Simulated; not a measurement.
System: TiRu.

Space group Pm-3m; the calculation finds a residual pressure of about −10 GPa at this fixed cell.

```
Ti Ru
1.0
     3.06700    0.00000    0.00000
     0.00000    3.06700    0.00000
     0.00000    0.00000    3.06700
Ti Ru
1 1
Direct
  0.50000 0.50000 0.50000
  0.00000 0.00000 0.00000
```

These are results of DFT LDA, scalar-relativistic, plane waves, PAW, not measurements.

Which states lie at the band edges, or at the Fermi level if it is a metal?

The calculation finds no gap at the Fermi level.
The states at the Fermi level: Ti 3d (65 %), Ru 4d (25 %) and Ti 4s (10 %) by Löwdin projection on a minimal orbital set; in space Ti about 55 % and Ru about 45 %. The two measures disagree here: the projection uses a minimal set of atomic orbitals, while the spatial cells share out diffuse density by volume.

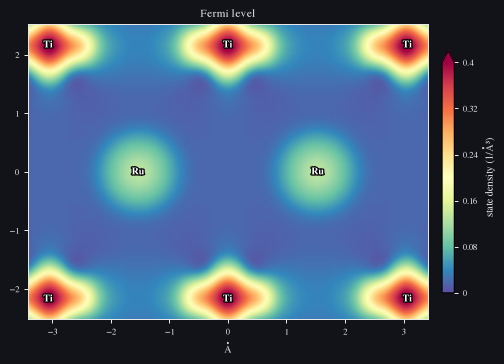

Computed densities of these states (window −0.25 to +0.25 eV about the Fermi level) on the (110) plane of the conventional cell.

The plotted fields are those of the smooth pseudo-waves, so they aren't physical inside the PAW spheres.

The run took 1.3 s on 1 thread of Intel(R) Xeon(R) 6975P-C (Granite Rapids), with other jobs on the host, peak memory 0.4 GiB.
